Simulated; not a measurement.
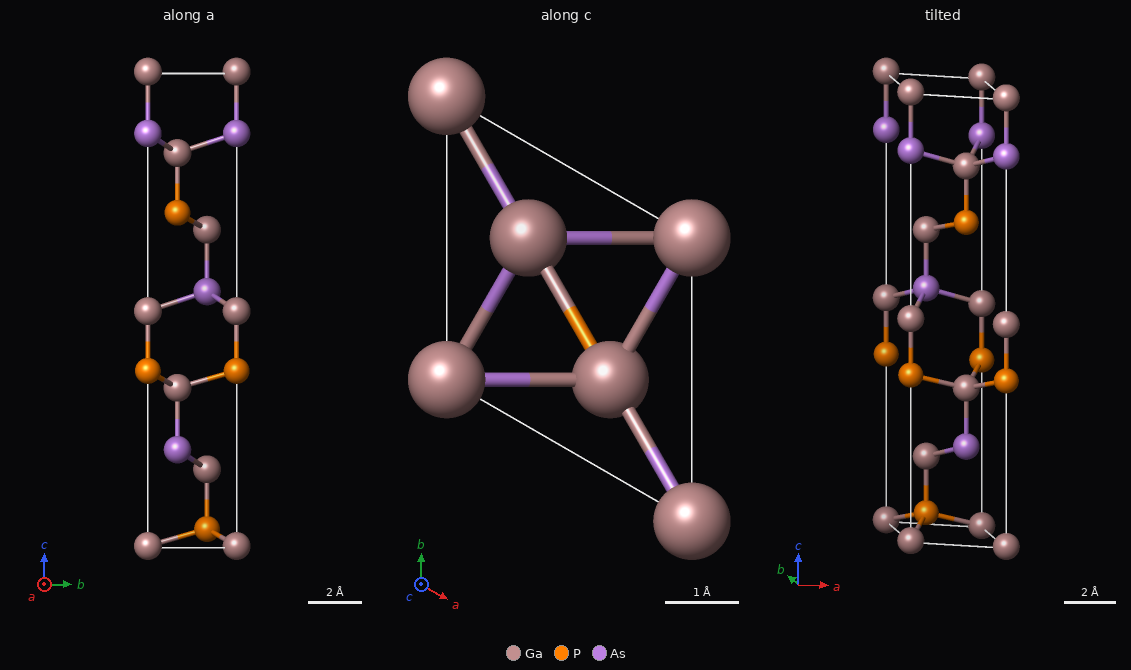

This ball-and-stick model is shown along the a axis, along the c axis and slightly off an axis. The parallelepiped is the conventional unit cell. Cell: a = 3.930 Å, b = 3.930 Å, c = 18.204 Å, α = 90.00°, β = 90.00°, γ = 120.00°.

Notes on the structure:

- The material is Ga2AsP.
- The symmetry is that of R3m (No. 160), on a rhombohedral (trigonal R) lattice.
- In the cell are 6 Ga, 3 As, 3 P, which makes 3 formula units.
- Each P has four Ga in a tetrahedral arrangement at about 2.3 to 2.4 Å. Each As atom has four Ga in a tetrahedral arrangement at about 2.4 Å around it. Ga takes two kinds of site: 3a with three P and one As in a tetrahedral arrangement (about 2.4 Å to P, 2.4 Å to As); 3a with three As and one P in a tetrahedral arrangement (about 2.4 Å to As, 2.3 Å to P).
- The bonds build a three-dimensional framework.

Origin of the cell: a structure listed in the Materials Project. The cell was then strained or its atoms displaced on purpose. A calculation with the program used it as input.

At this level of theory the cell isn't at rest (compressed, at 6 GPa), so its distances can differ from those at equilibrium, the more so the softer the solid.

Timing: the HSE06 single point behind this (4 atoms in its input) took 83 s of wall time on 4 threads of AMD EPYC 9R45 (Zen 5), with a peak memory of 3.7 GiB. Command: `dft run input.yaml --threads 4 --pin off --max-ram 4608MiB --backend cpu --events-out ev --progress --plain --runs-dir out`. The host was shared with other jobs. The program was a development build.
